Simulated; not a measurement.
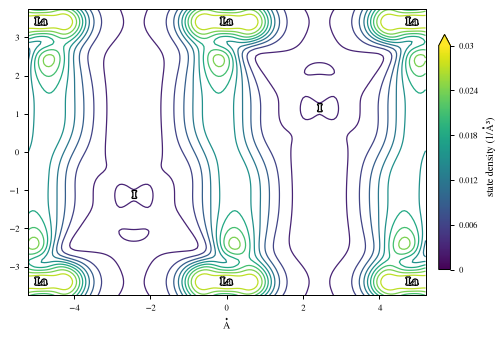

LaI. Density of the Kohn–Sham states from −1.2 to 0.0 eV about the Fermi level (the filled states just under the Fermi level), scaled to one electron a cell: a map on the (110) plane of the conventional cell.

Space group P6_3/mmc; the calculation finds a residual pressure of about −3 GPa at this fixed cell. Spin-orbit coupling, left out here, splits and shifts the levels of such heavy elements, by tenths of an eV up to several eV.

All numbers below come from DFT LDA, scalar-relativistic, plane waves, PAW.

Core electrons are frozen (PAW), so the fields are smoothed inside the atomic spheres.

**Which atoms and orbitals make up these states?**

Löwdin projections on the PAW files' atomic orbitals give La 5d (85 %). In space (atomic cells sized by Bader volumes) the density divides as La about 75 % and I about 25 %. The two measures disagree here: the projection uses a minimal set of atomic orbitals, while the spatial cells share out diffuse density by volume. It nearly vanishes midway along the shortest I–La contact.

The run took 22 s on 1 thread of Arm Neoverse N1, on a shared host, peak memory 0.42 GiB.
